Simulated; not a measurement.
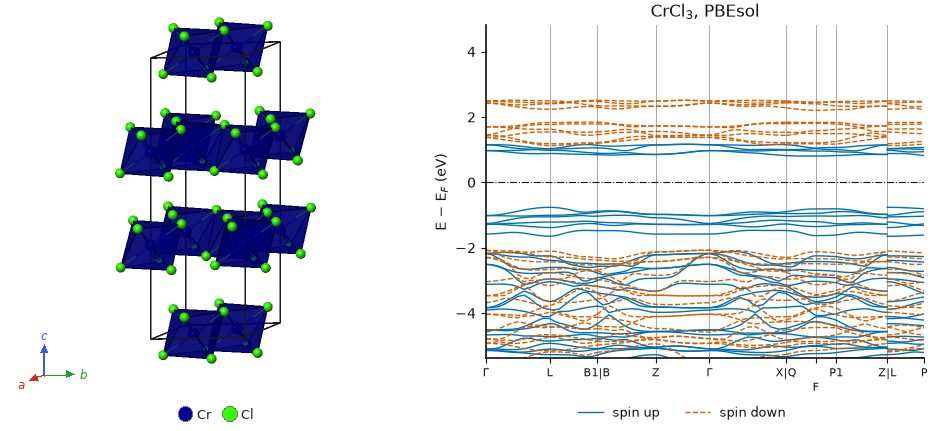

Band structure, beside the structure. Energies are counted from the Fermi level.

This input was run:

```yaml
crystal:
  lattice:
    - [2.9980550308, 1.7309278791, 5.9617363935]
    - [-2.9980550308, 1.7309278791, 5.9617363935]
    - [0.0, -3.4618557582, 5.9617363935]
  atoms:
    - { symbol: Cr, position: [0.33346941, 0.33346941, 0.33346941], spin: 3.0 }
    - { symbol: Cr, position: [0.66653059, 0.66653059, 0.66653059], spin: 3.0 }
    - { symbol: Cl, position: [0.92562468, 0.2810078, 0.56934592] }
    - { symbol: Cl, position: [0.43065408, 0.07437532, 0.7189922] }
    - { symbol: Cl, position: [0.07437532, 0.7189922, 0.43065408] }
    - { symbol: Cl, position: [0.2810078, 0.56934592, 0.92562468] }
    - { symbol: Cl, position: [0.7189922, 0.43065408, 0.07437532] }
    - { symbol: Cl, position: [0.56934592, 0.92562468, 0.2810078] }
hamiltonian:
  xc: pbesol
  pseudopotentials: { kind: paw }
magnetization:
  spin_polarized: true
kpoints:
  mp_grid: { grid: [6, 6, 6] }
  band_path:
    path:
      - [[0.0, 0.0, 0.0], [0.5, 0.0, 0.0], [0.5, 0.222864704, -0.222864704]]
      - [[0.777135296, 0.5, 0.222864704], [0.5, 0.5, 0.5], [0.0, 0.0, 0.0], [0.361432352, 0.0, -0.361432352]]
      - [[0.638567648, 0.361432352, 0.0], [0.5, 0.5, 0.0], [0.638567648, 0.638567648, 0.222864704], [0.5, 0.5, 0.5]]
      - [[0.5, 0.0, 0.0], [0.777135296, 0.361432352, 0.361432352]]
    npoints: 10
scf:
  occupations: { method: fermi_dirac, width: 0.05 }
  n_extra_bands: 20
output:
  forces: true
  stress: true
  eigenvalues: true
  fatbands: true
```

System: CrCl₃, space group R-3, 8 atoms in the primitive cell.

Computed with an electronic-structure code: PBEsol, built-in PAW, collinear spin, ferromagnetic start, no spin-orbit coupling, 6×6×6 k mesh, 420 eV cutoff, Fermi-Dirac smearing of 0.05 eV.

> What does the band structure say about the gap?

A semiconductor. The gap along this path is 1.57 eV, from the valence-band top at L to the conduction-band bottom at F; the smallest direct gap within one spin, at F, is only slightly larger at 1.62 eV. The top filled level has spin up and the bottom empty one spin up.

The run ends ferromagnetic, with 6.00 μB a cell. The magnetic state is the one that this start led to; another may lie lower. The PAW data sets were made with another functional. LDA, GGA and most meta-GGA functionals understate gaps. The cell is a database's computed one. In reduced coordinates of the cell that was run, L is (0.5, 0, 0), B1 is (0.5, 0.223, −0.223), B is (0.777, 0.5, 0.223), Z is (0.5, 0.5, 0.5), X is (0.361, 0, −0.361), Q is (0.639, 0.361, 0), F is (0.5, 0.5, 0), P1 is (0.639, 0.639, 0.223) and P is (0.777, 0.361, 0.361).

Cost: the PBEsol band structure behind this (8 atoms in its input) took 46 s of wall time on 4 threads of Arm Neoverse V2, with a peak memory of 1.1 GiB. The command was `dft run input.yaml --threads 4 --pin off --max-ram 11264MiB --backend cpu --events-out ev --progress --plain --runs-dir out`. The host was shared, so the time is rough. The program was a development build.
